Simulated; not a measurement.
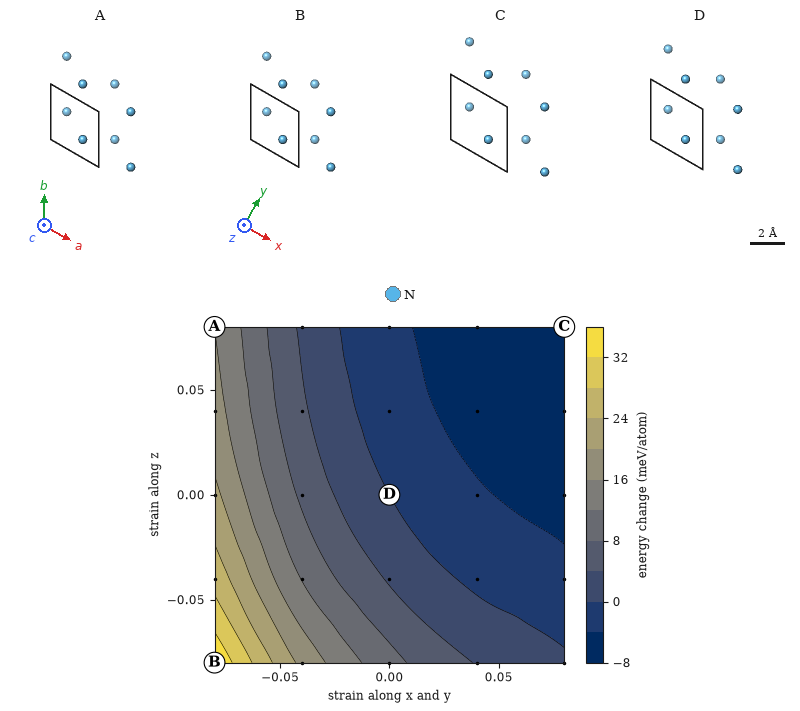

Energy scan for solid N (P6_3/mmc), in which the cell is strained equally along x and y and separately along z, with the atoms kept at their fractional coordinates. x, y and z are the Cartesian axes of the input. The map is interpolated between the computed points (dots). The lettered frames are marked on it. A ball-and-stick model of the cell of the calculation, repeated 2 × 2 × 1 with one cell outlined, seen along the c axis.

The calculation used DFT r2SCAN, scalar-relativistic, plane waves, PAW. Set-up: plane-wave cutoff 500 eV; k-point mesh 6 × 6 × 4; occupations gaussian; smearing width 0.05 eV; collinear spin. Energies (free energies at the smearing named) are counted from the cell as listed in its source, which wasn't relaxed.

Where is the lowest point of the map, and what else does it tell?

In pairs of (strain along x and y; strain along z): the lowest computed point lies at (0.080, 0.080) (−6.5 meV/atom), the highest at (−0.080, −0.080) (35.4 meV/atom). It lies on the edge of the grid, so the true minimum may be outside the range scanned. The pressure runs from 0.0 GPa at (0.080, 0.080) to 1.5 GPa at (−0.080, −0.080). The frames lie at A (−0.080, 0.080): 16.0 meV/atom, B (−0.080, −0.080): 35.4 meV/atom, C (0.080, 0.080): −6.5 meV/atom, D (0.000, 0.000): 0.0 meV/atom.

Limits of the set-up: without a dispersion correction the spacing of layers or molecules that only dispersion holds together is unreliable.

Time and hardware: 25 of the runs behind this (r2SCAN single point; inputs of 2 atoms) needed 8.6 to 14 s of wall time each (median 11 s), on one thread of Arm Neoverse V1. Launch command: `dft run input.yaml --threads 1 --pin off --max-ram 2560MiB --backend cpu --events-out ev --progress --plain --runs-dir out`. The hosts were shared, and the program was a development build.
